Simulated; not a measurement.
## Two runs on In

System: In (1 atom in the cell).
Method of the first run: DFT LDA, scalar-relativistic, plane waves, PAW, no spin polarisation.

The structure derives from a Materials Project entry. Text and figures count atoms from 1; the logs count them from 0 in places.

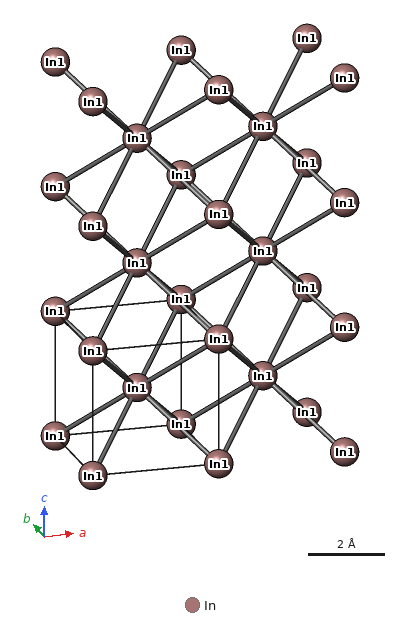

Fig. 1: The structure (ball-and-stick view of the cell 2 times as large as that of the calculation, set on its symmetry axes, repeated 2 × 1 × 3, seen at an oblique angle; atoms are numbered from 1 in the order of the input).

**The input, the first run**
```yaml
crystal:
  lattice:
    - [-1.7319232208, 1.7319232208, 1.7319232208]
    - [1.7319232208, -1.7319232208, 1.7319232208]
    - [1.7319232208, 1.7319232208, -1.7319232208]
  atoms:
    - { symbol: In, position: [0.0, 0.0, 0.0] }
basis:
  ecutwfc: 420
kpoints:
  mp_grid: { grid: [18, 18, 18] }
hamiltonian:
  xc: lda
scf:
  occupations: { method: gaussian, width: 0.15 }
output:
  forces: true
  stress: true
  eigenvalues: true
```

Hardware: 1 thread of an Arm (aarch64) CPU, shared host.

**Output, shortened to warnings, some set-up lines, iterations and results (the first run)**
```
Basis set: ecut = 420 eV, 381 PW (Γ)
Symmetry: 48 space group operations
k-points: 195 of 5832
Initial density: superposition of atomic densities (neutral atoms: chi_scale 0, normalization atom), corrected by the library's trained network
[...]
SCF iter   1: F=—  HF=-5457.009237 eV  |F-HF|=—  |Δ(HF+E_count)|=         —  Δρ=8.72e-3  dr2=8.04e-3  ethr=1.77e-3  ⟨swp⟩=5.0  Hψ=12704  notcnv=0
SCF iter   2: F=—  HF=-5457.005693 eV  |F-HF|=—  |Δ(HF+E_count)|=   3.54e-3  Δρ=2.20e-3  dr2=4.77e-4  ethr=6.18e-5  ⟨swp⟩=2.1  Hψ=4953  notcnv=0
SCF iter   3: F=—  HF=-5457.005663 eV  |F-HF|=—  |Δ(HF+E_count)|=   2.94e-5  Δρ=6.70e-4  dr2=4.69e-5  ethr=3.67e-6  ⟨swp⟩=1.0  Hψ=2058  notcnv=0
SCF iter   4: F=—  HF=-5457.005663 eV  |F-HF|=—  |Δ(HF+E_count)|=   5.74e-8  Δρ=2.23e-5  dr2=5.67e-8  ethr=3.61e-7  ⟨swp⟩=1.0  Hψ=2053  notcnv=0
SCF iter   5: F=-5457.005664 eV  HF=-5457.005664 eV  |F-HF|=1.84e-9  |Δ(HF+E_count)|=   1.18e-7  Δρ=6.20e-6  dr2=2.57e-9  ethr=4.36e-10  ⟨swp⟩=2.5  Hψ=3409  notcnv=0
SCF iter   6: F=-5457.005664 eV  HF=-5457.005664 eV  |F-HF|=1.46e-11  |Δ(HF+E_count)|=  8.49e-10  Δρ=5.31e-7  dr2=2.49e-11  ethr=1.98e-11  ⟨swp⟩=3.9  Hψ=7747  notcnv=0
SCF 1 converged in 6 iterations: F = -5457.005664 eV  dr2 = 2.49e-11
SCF converged after 6 iterations
Free energy (F): -5457.005664 eV
Harris-Foulkes:  -5457.005664 eV  (|F-HF|=1.46e-11)
Internal energy: -5457.000681 eV  (E = F + TS)
E sigma→0 (E₀):  -5457.003172 eV
Entropy (-TS):   -0.004983 eV (-4.983 meV/atom)
Fermi energy:    13.570333 eV
--- Per-component energies (eV) ---
  E_band       = 15.326095
  E_kinetic    = 245.554414
  E_local      = -933.642124  (includes V_loc(G=0)·N_el)
  E_nonlocal   = 369.326192
  E_hartree    = 368.645896
  E_xc         = -215.944589
  E_vxc        = -103.997036  (∫ρ·V_xc dr)
  E_paw        = -4012.845542  (= ΣΔE_a)
  E_vpaw       = -299.207293  (= ΣTr[D̂ρ^β])
  E_aug_tail   = 0.000024  (compensation charges beyond the density's cutoff)
  E_ewald      = -1278.379488
  E_core_change = 0.284536  (= ΣΔE_core)
  E_smearing   = -0.004983  (= −TS)
  E_closure    = 0.000000  (closes the sum)
  Σ components = -5457.005664   (vs F -5457.005664, Δ=0.00e0)
--- Forces (eV/Å), atoms counted from 1 ---
  atom   1  In    -0.00000000    -0.00000000     0.00000000
  max |Σ_I F_I| component: 1.35e-30 eV/Å
--- Stress (GPa, compression-positive) ---
       13.788343       0.000000       0.000000
        0.000000      13.788343      -0.000000
       -0.000000       0.000000      13.788343
  P = ⅓ Tr σ = 13.7883 GPa (137.883 kbar)
```

The input of the second run differs as follows (lines with − go, lines with + come):
```diff
-    - [-1.7319232208, 1.7319232208, 1.7319232208]
-    - [1.7319232208, -1.7319232208, 1.7319232208]
-    - [1.7319232208, 1.7319232208, -1.7319232208]
+    - [-1.7319232208, 1.7319232208, 1.88252524]
+    - [1.7319232208, -1.7319232208, 1.88252524]
+    - [1.7319232208, 1.7319232208, -1.88252524]
```

Predict how the results change.

With the same functional and potentials, the second run lies 111.2 meV per atom lower. The pressure goes from 13.79 to 5.79 GPa. The volume per atom goes from 20.78 to 22.59 Å³. The number of SCF iterations is the same. The irreducible k-points go from 195 to 480. The plane waves at Γ go from 381 to 431.

**Output, shortened to warnings, some set-up lines, iterations and results (the second run)**
```
Basis set: ecut = 420 eV, 431 PW (Γ)
Symmetry: 16 space group operations
k-points: 480 of 5832
Initial density: superposition of atomic densities (neutral atoms: chi_scale 0, normalization atom), corrected by the library's trained network
[...]
SCF iter   1: F=—  HF=-5457.120776 eV  |F-HF|=—  |Δ(HF+E_count)|=         —  Δρ=8.16e-3  dr2=8.10e-3  ethr=1.77e-3  ⟨swp⟩=5.0  Hψ=31106  notcnv=0
SCF iter   2: F=—  HF=-5457.117399 eV  |F-HF|=—  |Δ(HF+E_count)|=   3.38e-3  Δρ=3.77e-3  dr2=1.67e-3  ethr=6.23e-5  ⟨swp⟩=1.0  Hψ=9147  notcnv=0
SCF iter   3: F=—  HF=-5457.116822 eV  |F-HF|=—  |Δ(HF+E_count)|=   5.77e-4  Δρ=3.22e-4  dr2=1.64e-5  ethr=1.29e-5  ⟨swp⟩=2.0  Hψ=7414  notcnv=0
SCF iter   4: F=—  HF=-5457.116820 eV  |F-HF|=—  |Δ(HF+E_count)|=   1.27e-6  Δρ=2.19e-4  dr2=6.94e-6  ethr=1.26e-7  ⟨swp⟩=2.0  Hψ=8175  notcnv=0
SCF iter   5: F=—  HF=-5457.116817 eV  |F-HF|=—  |Δ(HF+E_count)|=   3.27e-6  Δρ=4.83e-5  dr2=3.34e-7  ethr=5.34e-8  ⟨swp⟩=2.3  Hψ=8063  notcnv=0
SCF iter   6: F=-5457.116817 eV  HF=-5457.116817 eV  |F-HF|=3.75e-9  |Δ(HF+E_count)|=   1.70e-7  Δρ=4.74e-6  dr2=3.34e-9  ethr=7.69e-10  ⟨swp⟩=6.8  Hψ=25944  notcnv=0
SCF 1 converged in 6 iterations: F = -5457.116817 eV  dr2 = 3.34e-9
SCF converged after 6 iterations
Free energy (F): -5457.116817 eV
Harris-Foulkes:  -5457.116817 eV  (|F-HF|=3.75e-9)
Internal energy: -5457.112586 eV  (E = F + TS)
E sigma→0 (E₀):  -5457.114701 eV
Entropy (-TS):   -0.004231 eV (-4.231 meV/atom)
Fermi energy:    12.112554 eV
--- Per-component energies (eV) ---
  E_band       = -1.093879
  E_kinetic    = 244.095826
  E_local      = -986.737635  (includes V_loc(G=0)·N_el)
  E_nonlocal   = 369.236959
  E_hartree    = 387.245127
  E_xc         = -215.216807
  E_vxc        = -103.068033  (∫ρ·V_xc dr)
  E_paw        = -4012.778384  (= ΣΔE_a)
  E_vpaw       = -299.113425  (= ΣTr[D̂ρ^β])
  E_aug_tail   = 0.000024  (compensation charges beyond the density's cutoff)
  E_ewald      = -1243.242233
  E_core_change = 0.284536  (= ΣΔE_core)
  E_smearing   = -0.004231  (= −TS)
  E_closure    = 0.000000  (closes the sum)
  Σ components = -5457.116817   (vs F -5457.116817, Δ=0.00e0)
--- Forces (eV/Å), atoms counted from 1 ---
  atom   1  In    -0.00000000     0.00000000     0.00000000
  max |Σ_I F_I| component: 1.77e-30 eV/Å
--- Stress (GPa, compression-positive) ---
        5.479333      -0.000000      -0.000000
       -0.000000       5.479333       0.000000
       -0.000000       0.000000       6.421850
  P = ⅓ Tr σ = 5.7935 GPa (57.935 kbar)
```

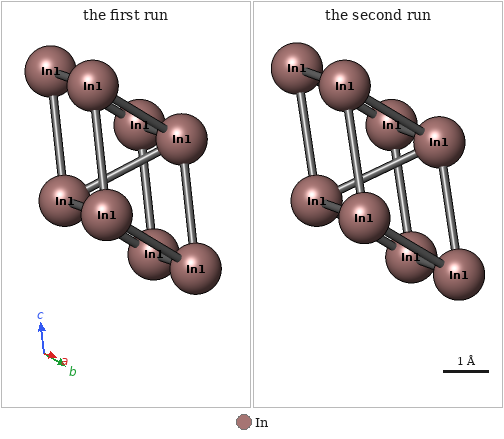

Fig. 2: The two input geometries at one scale (ball-and-stick view of the cell of the calculation, seen at an oblique angle). No atom moves by more than 0.005 Å relative to the cell. The volume changes by +8.7 %, with a = b = c 3.000 → 3.089 Å (+3.0 %), α 109.5° → 111.8°, β 109.5° → 111.8°, γ 109.5° → 104.9°. Among the contacts that change: In1–In1 3.000 → 3.089 Å.

**The two runs side by side**

| quantity | the first run | the second run |
| --- | --- | --- |
| outcome | converged | converged |
| free energy per atom (eV) | −5457.0057 | −5457.1168 |
| energy per atom, smearing taken to zero (eV) | −5457.0032 | −5457.1147 |
| gap on the mesh (eV) | 0.00 | 0.00 |
| pressure (GPa) | 13.79 | 5.79 |
| volume per atom (Å³) | 20.78 | 22.59 |
| largest force (eV/Å) | 0.000 | 0.000 |
| SCF iterations | 6 | 6 |
| irreducible k-points | 195 | 480 |
| plane waves at Γ | 381 | 431 |
| wall time (shared host) | 4.3 s | 11 s |

For the first run: The cell is under a pressure of 13.8 GPa at this level, so it is not at its equilibrium volume. For the second run: The cell is under a pressure of 5.8 GPa at this level, so it is not at its equilibrium volume.
